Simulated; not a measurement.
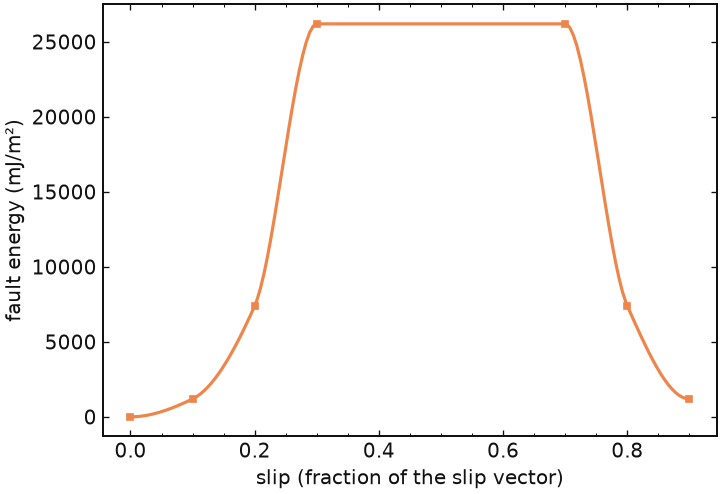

The figure shows the fault energy against slip.

Calculation: rigid slide of a crystal across a plane by tilting cell vector c, one fault a cell, unrelaxed, by plane-wave density functional theory with PAW datasets, free energies less that of the undisturbed cell, pressure positive in compression; scalar-relativistic. Level: r2SCAN, no spin polarisation.

> For which of these solids was it computed?
A. Ge, P6_3/mmc (No. 194), 22.8 Å³/atom
B. W, Pm-3n (No. 223), 16.1 Å³/atom
C. HfO₂, P4_2/nmc (No. 137), 11.1 Å³/atom

C, HfO₂: fault energy from 0.0 mJ/m² to 26199.2 mJ/m². The others give: Ge, fault energy from 0.0 mJ/m² to 1541.5 mJ/m²; W, fault energy from 0.0 mJ/m² to 10737.8 mJ/m².

For Ge, limits of the calculation: narrow smearing for a metal; odd k mesh can miss points on the zone edge.

For HfO₂, limits of the calculation: atoms far too close at some points of the scan; odd k mesh can miss points on the zone edge.

For W, limits of the calculation: atoms far too close at some points of the scan.

Time and hardware: 14 of the runs behind this (r2SCAN single point; inputs of 8 to 16 atoms) took 16 s to 4.1 min of wall time each (median 49 s), on 2 threads of virtual AMD Turin (Zen 5). The hosts were shared, so the times are rough. The program was a development build.
